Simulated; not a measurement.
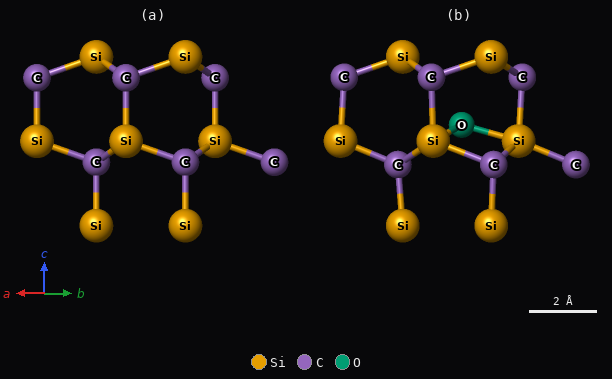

Left: perfect SiC. Right: the same region with one point defect, after relaxing the atoms in a supercell of 12 sites. A ball-and-stick model of the atoms within 3.9 Å of one point, in a slice 3.4 Å thick across the line of sight, seen along [110].

Level of theory: DFT PBE, scalar-relativistic, plane waves, PAW. Set-up: plane-wave cutoff 420 eV; k-point mesh 2 × 2 × 2; occupations gaussian; smearing width 0.01 eV; no spin polarisation. The cell is small and the k-mesh coarse, so the numbers are rough. The axes drawn are those of the host's conventional cell.

### What kind of defect was made?

An extra oxygen atom is put between the host's atoms (an interstitial).

The charge state of the cell is 0.

### What does the relaxation do around it?

The O atom starts with 3 Si at 1.98 Å, 6 C at 2.08 to 2.32 Å around its place and ends with 3 Si at 1.78 Å. Of the host's atoms, a carbon atom moves furthest from its site, by 0.15 Å. The O atom itself moves about 0.36 Å from where it was put, the exact value depending on how a shift of the host is counted. Relaxing the atoms from the host's sites lowers the energy by 1.10 eV. At a tolerance of 0.02 Å the relaxed supercell has space group P31m.

Wall-clock times, where recorded: PBE single point (12 atoms), 1.2 s on 4 threads of Arm Neoverse N1; PBE relaxation (13 atoms), 2.7 s on 4 threads of Arm Neoverse V2. The times give a sense of scale, and aren't a controlled comparison. The machines were shared with other jobs. The program was a development build.
